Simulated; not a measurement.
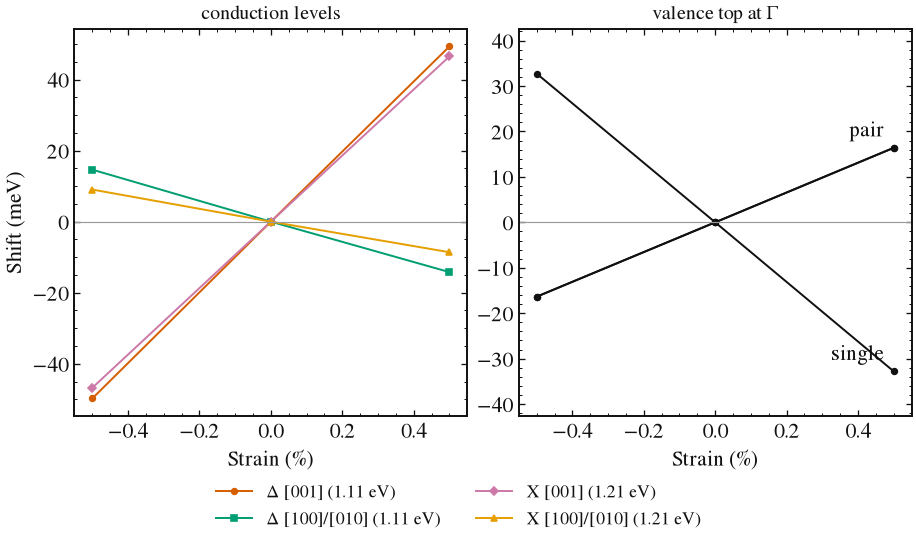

Shifts of the lowest conduction level at the points named, against the centre of the valence top at Γ (unstrained energies in the legend), and the splitting of that top about its centre. Directions are on the cubic axes. Δ is the valley on the line from Γ to X. The lowest empty level at Γ is degenerate or close to the next one, and isn't followed.

System: zincblende BP, space group F-43m, 2 atoms in the primitive cell, in a cell relaxed beforehand; cubic a = 4.520 Å. Here the cell is stretched along z by ±0.5 %, with x and y held, and the atoms are carried along without relaxing. Computed with an electronic-structure code: PBEsol, built-in PAW set, no spin polarisation, no spin-orbit coupling, 8×8×8 k mesh, 420 eV cutoff, fixed occupations.

### How fast does each conduction level move?

For each 1 % of strain: +99 meV at Δ [001], −29 meV at Δ [100]/[010], +93 meV at X [001] and −18 meV at X [100]/[010].

### What shear deformation potential follows for the Δ valleys?

For the Δ valleys E[001] − E[100] = Ξu (εzz − εxx), and the splitting is +128 meV for 1 %, so Ξu = 12.8 eV.

### What shear deformation potential follows for the X levels?

For the X levels E[001] − E[100] = Ξu (εzz − εxx), and the splitting is +111 meV for 1 %, so Ξu = 11.1 eV.

### How does the valence top split?

The threefold valence top splits at 98 meV for each 1 % of strain; under tension the single level lies below the pair. With E(single) − E(pair) = 3b (εzz − εxx), b = −3.28 eV.

The PAW data sets were made with another functional. LDA, GGA and most meta-GGA functionals understate gaps. Spin-orbit coupling, left out here, splits this threefold top even without strain.

Cost: 3 timed runs behind this (inputs of 2 atoms) took 1.1 to 1.8 s of wall time each, on one thread of Intel Xeon Platinum 8488C (Sapphire Rapids). Launch command: `dft run input.yaml --threads 1 --pin off --max-ram 3072MiB --backend cpu --events-out ev --progress --plain --runs-dir out`. The hosts were shared, so the times are rough. The program was a development build.
